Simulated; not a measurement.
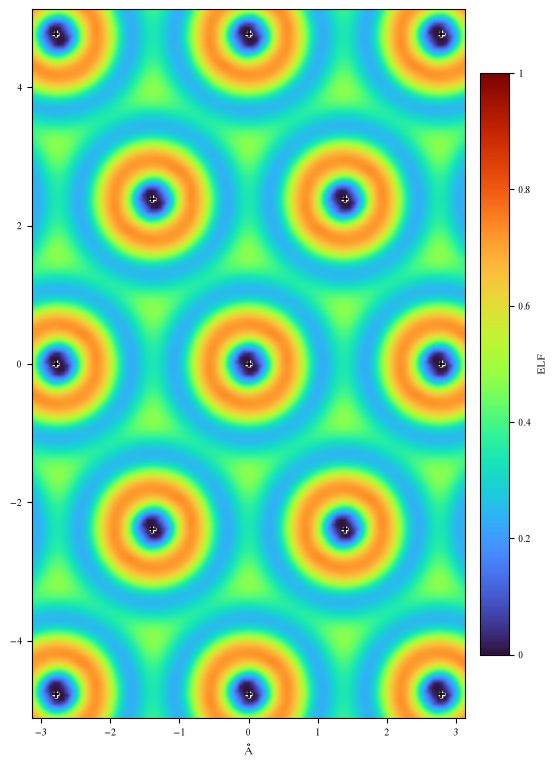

The electron localisation function on a plane through atoms (crosses mark nuclei in the plane).

The calculation used an electronic-structure code, DFT PBEsol, scalar-relativistic, plane waves, PAW.

Candidates:
A. YTiGe, a = 3.99 Å, b = 3.99 Å, c = 15.31 Å, α = 90.00°, β = 90.00°, γ = 90.00°. Space group I4/mmm; computed without spin polarisation.
B. W, a = 2.78 Å, b = 2.78 Å, c = 3.88 Å, α = 90.00°, β = 90.00°, γ = 90.00°. Space group I4/mmm; changed on purpose from its base cell (strain -0.015 along x and y, -0.030 along z, atoms carried along); computed pressure about 20 GPa in this cell.
C. Zr$_{2}$Au, a = 3.27 Å, b = 3.27 Å, c = 11.53 Å, α = 90.00°, β = 90.00°, γ = 90.00°. Space group I4/mmm; computed without spin polarisation.

Which system is this?

Answer. Candidate B: W on the (101̄) plane of the conventional cell, which holds W. W–W (2.76 Å): the ELF is about 0.35 at the midpoint.

Timing: 3 timed runs behind this took 7 s to 3.8 min of wall time each, on 1 to 2 threads of Arm Neoverse V2 or Intel Xeon 6975P-C (Granite Rapids). The hosts were shared, so the times are rough. The program was a development build.
